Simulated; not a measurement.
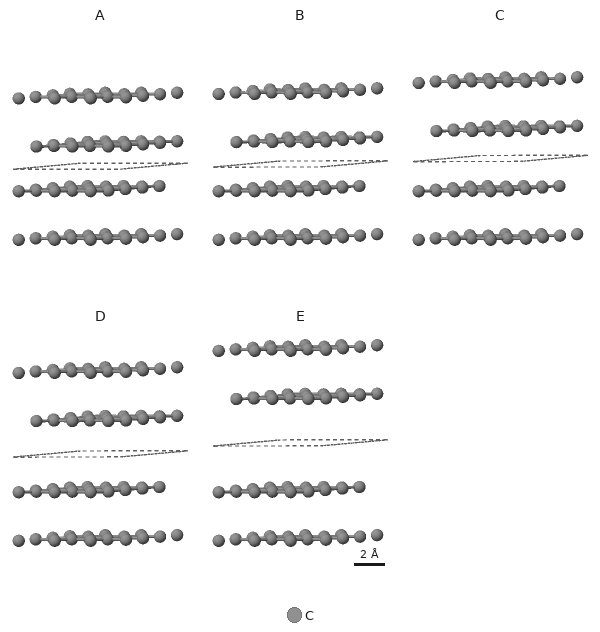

A scan of a crystal of C (R-3m) along one coordinate. Style: ball-and-stick. Shown: the layers on both sides of the dashed plane, from the side, nearly along that plane.

Level of theory: DFT LDA, scalar-relativistic, plane waves, PAW. Settings: plane-wave cutoff 420 eV; k-point mesh 12 × 12 × 3; occupations gaussian; smearing width 0.05 eV; no spin polarisation. Energies (free energies at the smearing named) are counted from the relaxed crystal.

What is being scanned?

The crystal is pulled apart rigidly along the normal of the (0 0 1) plane of the conventional cell, at a cut between a plane of C below and one of C above, 3.30 Å apart. In the frames the opening is −0.30 Å (A), 0.00 Å (B), 0.75 Å (C), 1.50 Å (D), 3.00 Å (E). One cut stands in each cell, which starts 9.9 Å high; nothing is relaxed, and the dashed outline marks the cut. Their energies are 0.068 J/m², 0.000 J/m², 0.093 J/m², 0.150 J/m², 0.167 J/m².

Limits of the set-up: without a dispersion correction the spacing of layers or molecules that only dispersion holds together is unreliable.

Run times: 9 of the runs behind this (LDA single point; inputs of 6 atoms) took 3.1 to 4.4 s of wall time each (median 3.8 s), on 2 threads of Intel Xeon at 2.5 GHz (Skylake/Cascade Lake). The hosts were shared with other jobs. The program was a development build.
